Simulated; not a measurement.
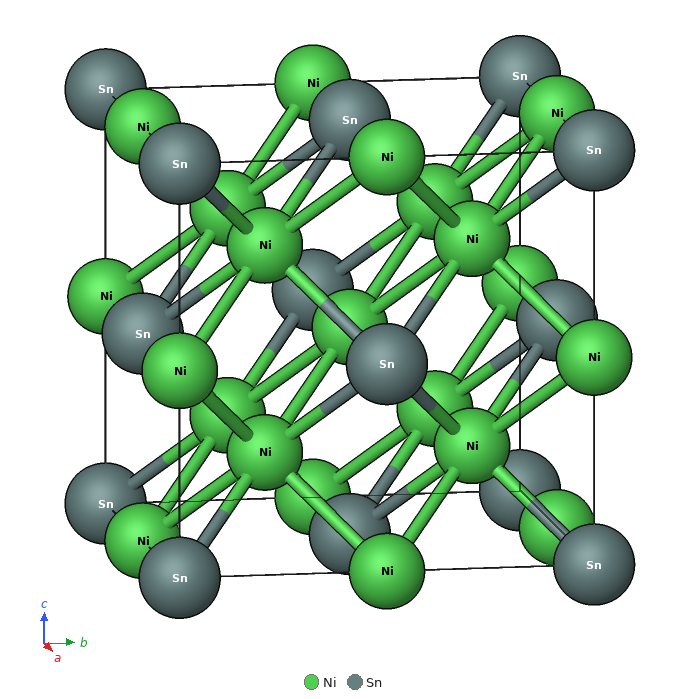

A ball-and-stick rendering, viewed slightly off an axis. The parallelepiped is the conventional unit cell. Cell: a = 5.94 Å, b = 5.94 Å, c = 5.94 Å, α = 90.00°, β = 90.00°, γ = 90.00°.

Its origin is a structure as deposited in the Crystallography Open Database. Earlier steps of the study may have refined or changed the cell and positions. A calculation with the program used it as input.

Q: Notes on the structure:

A: Formula: Ni$_{3}$Sn. The atoms follow space group Fm-3m (No. 225); the Bravais lattice is face-centred cubic. In terms of structure types, this is D0₃ (BiF₃ or Fe₃Al type). There are 16 atoms in the cell: 12 Ni, 4 Sn. Sn bonds to eight Ni in a cubic arrangement at about 2.6 Å. Ni takes two kinds of site: 4b with eight Ni in a cubic arrangement at about 2.6 Å; 8c with four Ni and four Sn in a cubic arrangement (about 2.6 Å to Ni, 2.6 Å to Sn). The bonds build a three-dimensional framework.

Setup: DFT PBEsol, scalar-relativistic, plane waves, PAW; plane waves to 420 eV, k-points about 0.15 Å⁻¹ apart, Gaussian smearing of 0.1 eV, no spin polarisation (a spin-restricted run, not always the ground state).

Q: What does the calculation say: metal or gapped?

A: No gap: in this calculation bands cross the Fermi level.

Q: What does a Bader analysis give?

A: Ni -0.20 to -0.08 e; Sn +0.48 e.

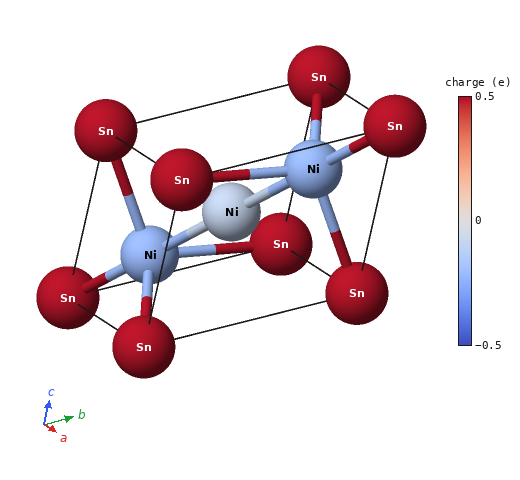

The atoms coloured by those charges. The run's cell of 4 atoms is drawn, so axes and origin can differ from the first picture.

Q: Is this the optimised geometry for these settings?

A: No. All forces vanish to within 0.01 eV/Å. The pressure is -7.8 GPa, so the cell would contract.

The PBEsol single point behind this (4 atoms in its input) took 2.3 min of wall time on one thread of AMD EPYC 7R43 (Zen 3), with a peak memory of 0.56 GiB. Launch command: `dft run input.yaml --threads 1 --pin off --max-ram 2560MiB --backend cpu --events-out ev --progress --plain --runs-dir out`. The host was shared, and the program was a development build.
